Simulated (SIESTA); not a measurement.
## Energy of NiSi2 along an even scaling of the cell

System: NiSi2 (Fm-3m, 3 atoms in the cell).
Method: Kohn-Sham DFT of a periodic cell, PBEsol, PseudoDojo 0.4 standard, converted to PSML, spin-polarised (SIESTA 5.4.2).

The 7 runs differ only in the geometry, by an even scaling of the cell at fixed fractional positions. The structure derives from an entry of the Crystallography Open Database.

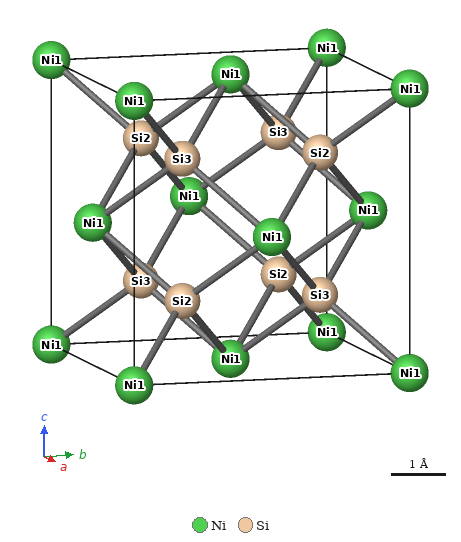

Figure 1. The structure of run 4 (ball-and-stick view of the cell 4 times as large as that of the calculation, set on its symmetry axes, seen slightly off an axis; atoms are numbered from 1 in the order of the input). An atom can appear more than once, as a periodic image.

## Input of run 4
```
SystemName                      Si2Ni
SystemLabel                     Si2Ni
NumberOfSpecies                 2
NumberOfAtoms                   3
%block ChemicalSpeciesLabel
  1  28 Ni
  2  14 Si
%endblock ChemicalSpeciesLabel

LatticeConstant                 1.0 Ang
%block LatticeVectors
     0.0000000000     2.7030000000     2.7030000000
     2.7030000000     0.0000000000     2.7030000000
     2.7030000000     2.7030000000     0.0000000000
%endblock LatticeVectors
AtomicCoordinatesFormat         Fractional
%block AtomicCoordinatesAndAtomicSpecies
     0.0000000000     0.0000000000     0.0000000000  1  Ni
     0.7500000000     0.7500000000     0.7500000000  2  Si
     0.2500000000     0.2500000000     0.2500000000  2  Si
%endblock AtomicCoordinatesAndAtomicSpecies

%block kgrid.MonkhorstPack
    7   0   0  0.0
    0   7   0  0.0
    0   0   7  0.0
%endblock kgrid.MonkhorstPack
XC.Functional                   GGA
XC.Authors                      PBEsol
PAO.BasisSize                   DZP
PAO.EnergyShift                 0.003 Ry
Mesh.Cutoff                     800 Ry
Spin                            polarized
%block DM.InitSpin
    1   1.000
    2   0.000
    3   0.000
%endblock DM.InitSpin
OccupationFunction              FD
ElectronicTemperature           0.05 eV
MaxSCFIterations                200
SCF.MustConverge                false
SCF.Mixer.Method                Pulay
SCF.Mixer.Weight                0.1
SCF.Mixer.History               10
SCF.DM.Tolerance                5.0e-05
SCF.H.Tolerance                 1.0e-03 eV
WriteForces                     true
Charge.Mulliken                 end
%block PAO.Basis
  Ni 5
  n=3 0 2
    2.437 0.000
  n=4 0 2
    7.067 0.000
  n=3 1 2
    2.721 0.000
  n=4 1 1
    7.067
  n=3 2 2
    4.466 0.000
%endblock PAO.Basis
```

Command:
```bash
siesta < Si2Ni.fdf > Si2Ni.out 2>&1
```

Run 2 differs from it as follows:
```diff
-     0.0000000000     2.7030000000     2.7030000000
-     2.7030000000     0.0000000000     2.7030000000
-     2.7030000000     2.7030000000     0.0000000000
+     0.0000000000     2.6664684948     2.6664684948
+     2.6664684948     0.0000000000     2.6664684948
+     2.6664684948     2.6664684948     0.0000000000
```

## Results, with one run withheld

| run | volume per atom (Å³) | free energy per atom, from the lowest run given (meV) | pressure (GPa) |
| --- | --- | --- | --- |
| 1 | 12.376 | 19.26 | 10.09 |
| 2 | 12.639 | ? | ? |
| 3 | 12.902 | 0.23 | 1.88 |
| 4 | 13.166 | 0.00 | −1.58 |
| 5 | 13.429 | 5.18 | −4.63 |
| 6 | 13.692 | 15.18 | −7.35 |
| 7 | 13.956 | 29.47 | −9.75 |

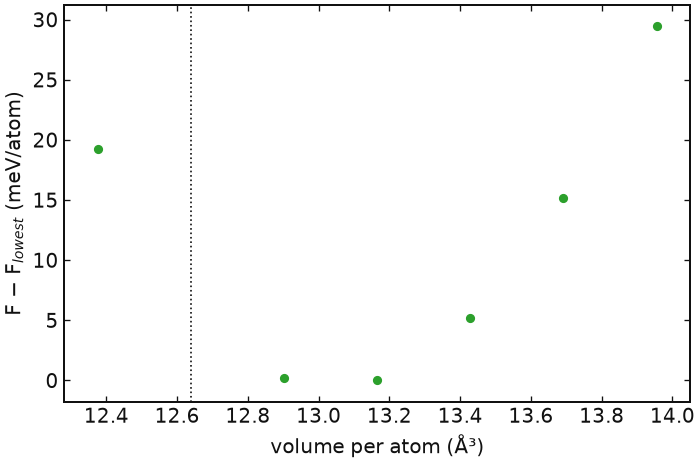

Figure 2. Free energy per atom of the runs given; the dotted line marks run 2.

Fit the runs given and predict run 2.

A cubic polynomial in V^(−2/3) (the Birch–Murnaghan form), fitted to the 6 runs given, misses them by at most 0.02 meV per atom. With x = V^(−2/3) − 0.17871 Å⁻², it reads F = 0.90617 − 1692.8 x + 4.7507e+05 x² + 6.255e+05 x³ (meV per atom). At run 2 it gives 6.40 meV per atom, and the run itself gives 6.39. The slope of the fit gives a pressure −dF/dV of 5.73 GPa there, and the run prints 5.76 GPa. The fit has its minimum at 13.042 Å³ per atom, where V d²F/dV² gives 170 GPa: the bulk modulus at this level, since symmetry fixes the shape and the positions.

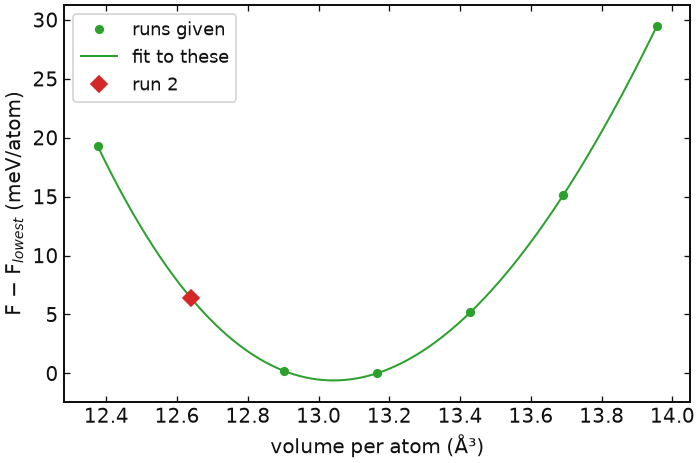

Figure 3. The fit and the withheld run.

## Some lines of the output (run 2)
```
[...]
outcell: Cell volume (Ang**3)        :     37.9175
stepf: Fermi-Dirac step function
siesta: Etot    =     -4785.972128
siesta: FreeEng =     -4785.980496
        iscf     Eharris(eV)        E_KS(eV)     FreeEng(eV)     dDmax    Ef(eV) dHmax(eV)
siesta: E_KS(eV) =            -4793.0208
siesta: E_KS - E_eggbox =     -4793.0208
siesta: Etot    =     -4793.020840
siesta: FreeEng =     -4793.027842
siesta:         Fermi =      -4.977526
siesta: Cell volume =         37.917471 Ang**3
    Orbital volume contribution        =           3.012803 eV
```

Notes: Points of doubt noted for this run: mulliken charges mean little with such far-reaching orbitals. With a small basis of atomic orbitals these values can differ much from converged plane-wave results.

Cost: 7 timed runs behind this (PBEsol single point; inputs of 3 atoms) took 2.2 to 3.1 min of wall time each (median 2.9 min), on one thread of Arm Neoverse V2. The hosts were shared with other jobs.
